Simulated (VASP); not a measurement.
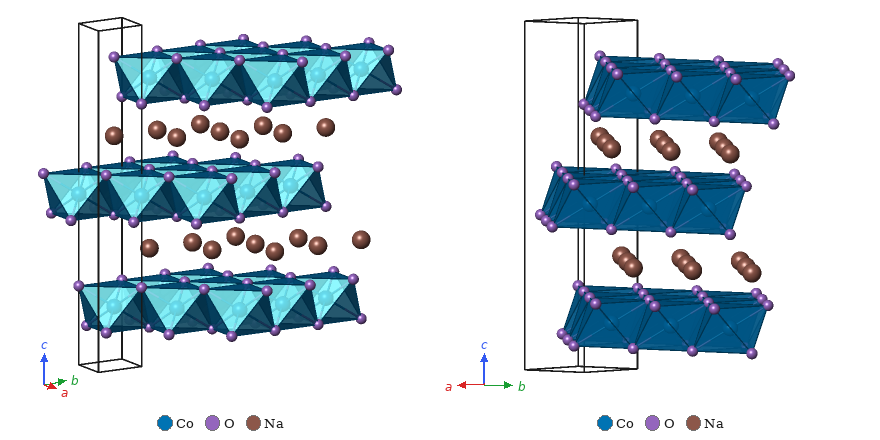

Polyhedra are drawn about Co (bonds: Co–O below 2.2 Å); other atoms are plain spheres. Two views of the same piece.

The compound is NaCoO2 (space group R-3m, No. 166), taken as the end point of a relaxation with VASP Kohn-Sham DFT of a periodic cell, BLYP with D3, VASP PAW PBE potentials, recommended in VASP.

**What figure surrounds each Co atom, and what does it share with the other drawn polyhedra?**

Co: CoO6 octahedron, sharing edges with six neighbours.

**How do these polyhedra hang together as a whole?**

They form layers of edge-sharing octahedra parallel to (001). Their corner atoms also have Na as close neighbours (those links are not drawn).

**How far apart are the centres of linked polyhedra?**

Centre to centre across a shared edge: 2.90 Å.

The BLYP+D3 cell relaxation behind this (4 atoms in its input) took 28 min of wall time on one MPI rank of Intel Xeon Platinum 8375C (Ice Lake). The command was `mpirun -np 1 vasp_std > vasp.out`. The host was shared, so the time is rough.
